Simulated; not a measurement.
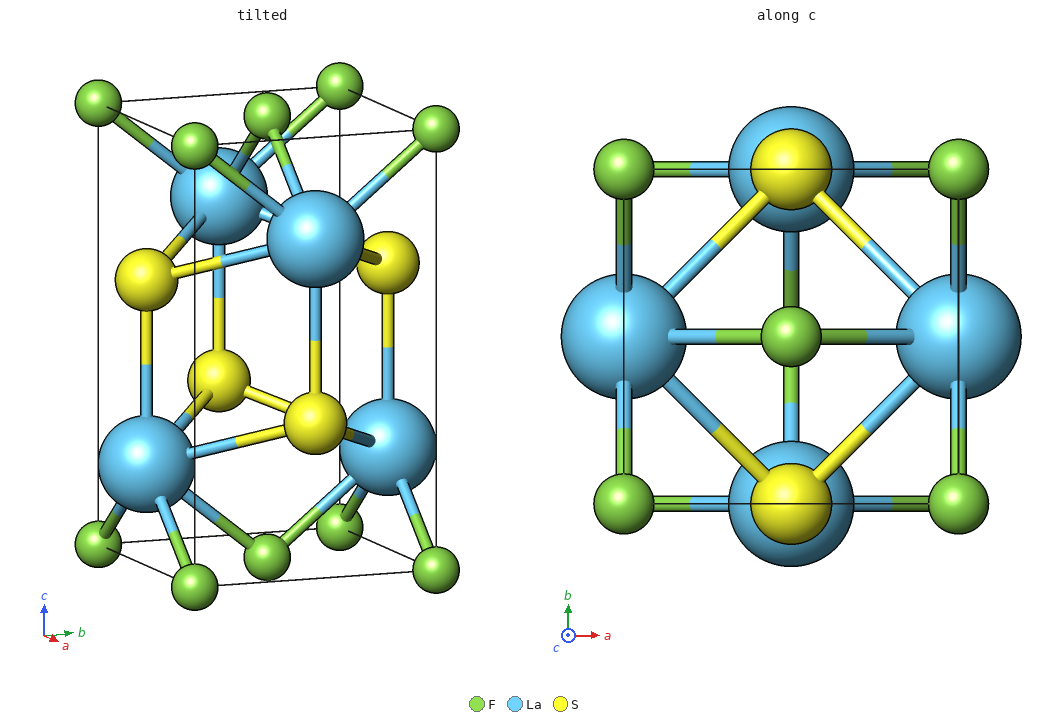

The figure gives a ball-and-stick picture of the atoms, viewed slightly off an axis and along the c axis. The edges of the conventional unit cell are marked. Cell: a = 4.01 Å, b = 4.01 Å, c = 6.92 Å, α = 90.00°, β = 90.00°, γ = 90.00°.

The geometry is that of a structure as deposited in the Crystallography Open Database, scaled to 97.8 % of the listed volume, without relaxation. An electronic-structure calculation with the program was run on it.

> Notes on the structure:

The material is LaSF. The symmetry is that of P4/nmm (No. 129), on a primitive tetragonal lattice. This arrangement goes by the name PbFCl type. With Z = 2, the cell contains 2 La, 2 S, 2 F. Around each F lie four La in a distorted tetrahedral arrangement at about 2.6 Å. Each La has five S and four F (about 2.9 to 3.0 Å to S, 2.6 Å to F). S is surrounded by five La at about 2.9 to 3.0 Å. The bonds build a three-dimensional framework.

Method: DFT, PAW plane waves, PBE; E_cut = 420 eV, the zone sampled with 6×6×4 points, cold smearing of 0.015 eV, no spin polarisation.

> Is it conducting or gapped at this level?

A semiconductor at this level, with a gap of 1.42 eV on the k-mesh.

> What does a Bader analysis give?

La +2.01 e; S -1.20 e; F -0.81 e.

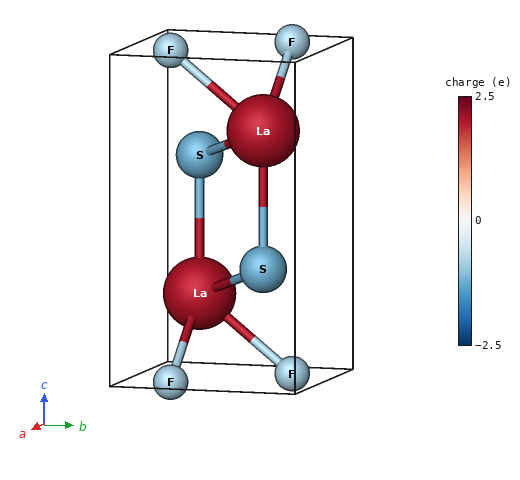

The atoms coloured by those charges. The run's cell of 6 atoms is drawn, so axes and origin can differ from the first picture.

> Can this geometry be taken as optimised?

No. The largest force is 0.13 eV/Å, on La. The pressure is 3.8 GPa, so the cell would expand.

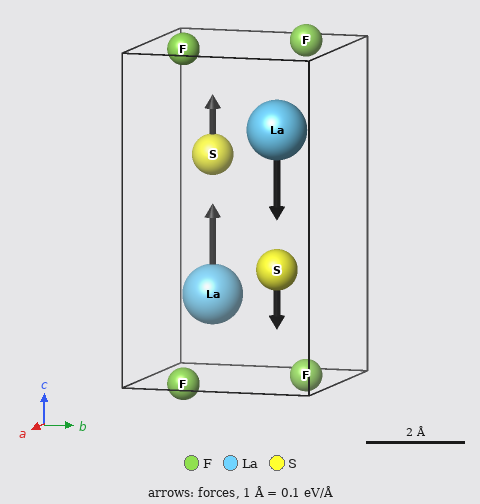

The forces as arrows. The run's cell of 6 atoms is drawn, so axes and origin can differ from the first picture.

The run behind this (6 atoms in its input) took 36 s on one thread (processor not recorded). The program was a development build.
